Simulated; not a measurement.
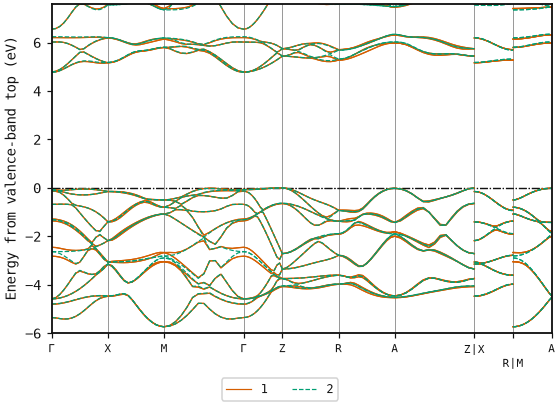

Band structures of HfO2, space group P4_2/nmc (No. 137), 6 atoms in the cell (a = 3.558 Å, c = 5.172 Å (tetragonal axes)), by two methods on the same cell. Each is counted from its own valence-band top.

> Which curve is which? The methods: PBE, PBE+SOC.

1 is PBE+SOC; 2 is PBE. PBE+SOC gives a gap of 4.77 eV along the path and PBE gives a gap of 4.77 eV along the path. Spin-orbit coupling splits levels that are degenerate without it.

Settings. PBE+SOC: built-in PAW, spin-orbit coupling, no magnetisation, 8×8×5 k mesh, 420 eV cutoff, Fermi-Dirac smearing of 0.05 eV. PBE: built-in PAW, no spin polarisation, no spin-orbit coupling, 8×8×5 k mesh, 420 eV cutoff, Fermi-Dirac smearing of 0.05 eV.

The cell is at 10 GPa in PBE and 10 GPa in PBE+SOC. LDA, GGA and most meta-GGA functionals understate gaps. The usual form of HfO2 is monoclinic.

Wall time of the runs with 6 atoms in the input: PBE band structure, 7.8 s on 2 threads of AMD EPYC 7R13 (Zen 3); PBE band structure with spin-orbit coupling, 2.4 min on 2 threads of Arm Neoverse V1. Each time covers all that its run computed. The hosts were shared, and the program was a development build.
